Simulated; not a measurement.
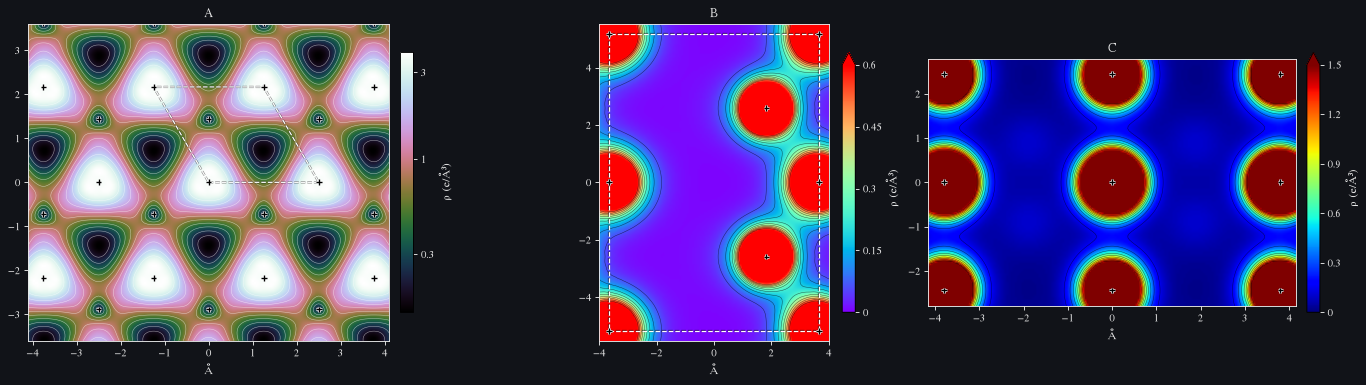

The valence electron density of 3 systems, each on a plane through atoms (crosses mark nuclei in the plane).

Level of theory: Kohn-Sham DFT of a periodic cell, LDA, built-in PAW.

System 1: SnTe, the (110) plane of the conventional cell. Space group F-43m; a structure from a database of computed crystals, not necessarily the ambient phase; computed pressure about −3 GPa in this cell.

```cif
data_structure
_symmetry_space_group_name_H-M 'P 1'
_symmetry_Int_Tables_number 1
_cell_length_a 7.3173
_cell_length_b 7.3173
_cell_length_c 7.3173
_cell_angle_alpha 90.000
_cell_angle_beta 90.000
_cell_angle_gamma 90.000
_cell_volume 391.79
loop_
_atom_site_label
_atom_site_type_symbol
_atom_site_fract_x
_atom_site_fract_y
_atom_site_fract_z
_atom_site_occupancy
Te1 Te 0.25000 0.75000 0.25000 1
Te2 Te 0.75000 0.75000 0.75000 1
Te3 Te 0.75000 0.25000 0.25000 1
Te4 Te 0.25000 0.25000 0.75000 1
Sn1 Sn 0.50000 0.50000 0.00000 1
Sn2 Sn 0.00000 0.50000 0.50000 1
Sn3 Sn 0.00000 0.00000 0.00000 1
Sn4 Sn 0.50000 0.00000 0.50000 1
```

System 2: BN, the (001) plane of the conventional cell. Space group R3m; a structure from a database of computed crystals, not necessarily the ambient phase; computed pressure about −4 GPa in this cell.

```
CELL_PARAMETERS angstrom
2.50224 0.00000 0.00000
-1.25112 2.16701 0.00000
0.00000 0.00000 10.11880
ATOMIC_POSITIONS crystal
N 0.66667 0.33333 0.00057
N 0.33333 0.66667 0.33390
N 0.00000 0.00000 0.66724
B 0.00000 0.00000 0.00033
B 0.66667 0.33333 0.33366
B 0.33333 0.66667 0.66700
```

System 3: CaF₂, the (101̄) plane of the conventional cell. Space group P4/mmm; a structure from a database of computed crystals, not necessarily the ambient phase; computed pressure about −10 GPa in this cell.

Which map belongs to which system?

Answer. Panel A is system 2, BN: the plane holds N and B. B–N (1.44 Å): the density is about 1.8 e/Å³ at the midpoint. Panel B is system 1, SnTe: the plane holds Te and Sn. Sn–Te (3.17 Å): ρ is about 0.22 e/Å³ halfway. Panel C is system 3, CaF₂: the plane holds Ca and F. Ca–F (2.44 Å): ρ is about 0.19 e/Å³ halfway.

Wall time of the runs: LDA single point (2 runs, 2 to 3 atoms), 1.8 to 3.1 s each; LDA band structure (2 atoms), 5.6 s. They ran on one thread of Intel Xeon at 2.3 GHz. Launch command: `dft run input.yaml --threads 1 --pin off --max-ram 3584MiB --backend cpu --events-out ev --progress --plain --runs-dir out`. This isn't a like-for-like benchmark. The hosts were shared, so the times are rough. The program was a development build.
